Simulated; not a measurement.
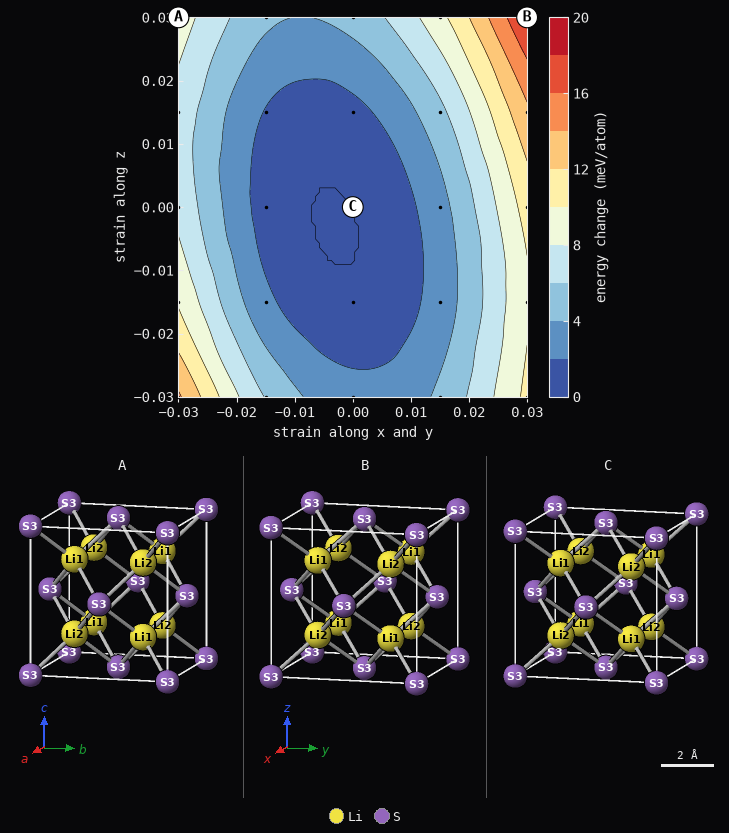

Solid Li2S (Fm-3m): the cell is strained equally along x and y and separately along z, with the atoms kept at their fractional coordinates. x, y and z are the Cartesian axes of the input. The map is interpolated between the computed points (dots). The lettered frames are marked on it. The picture is a ball-and-stick view of the conventional cell (4 times the calculation's cell), seen slightly off an axis. Lengths and directions refer to the drawn axes.

All numbers below come from DFT r2SCAN, scalar-relativistic, plane waves, PAW. Settings: plane-wave cutoff 500 eV; k-point mesh 8 × 8 × 8; occupations gaussian; smearing width 0.05 eV; no spin polarisation. Energies (free energies at the smearing named) are counted from the cell as listed in its source, which wasn't relaxed.

**What does the map show?**

In pairs of (strain along x and y; strain along z): the lowest computed point lies at (0.000, 0.000) (0.0 meV/atom), the highest at (0.030, 0.030) (18.1 meV/atom). The valley is tilted: raising the in-plane strain is made harder by raising the strain along z. Over the ranges scanned the energy rises more along the first axis, the in-plane strain. The pressure runs from −3.4 GPa at (0.030, 0.030) to 4.1 GPa at (−0.030, −0.030). The frames lie at A (−0.030, 0.030): 8.9 meV/atom, B (0.030, 0.030): 18.1 meV/atom, C (0.000, 0.000): 0.0 meV/atom.

Timing: 25 of the runs behind this (r2SCAN single point; inputs of 3 atoms) took 2 to 4.3 s of wall time each (median 3.4 s), on one thread of Arm Neoverse V2. Launch command: `dft run input.yaml --threads 1 --pin off --max-ram 2560MiB --backend cpu --events-out ev --progress --plain --runs-dir out`. The hosts were shared, and the program was a development build.
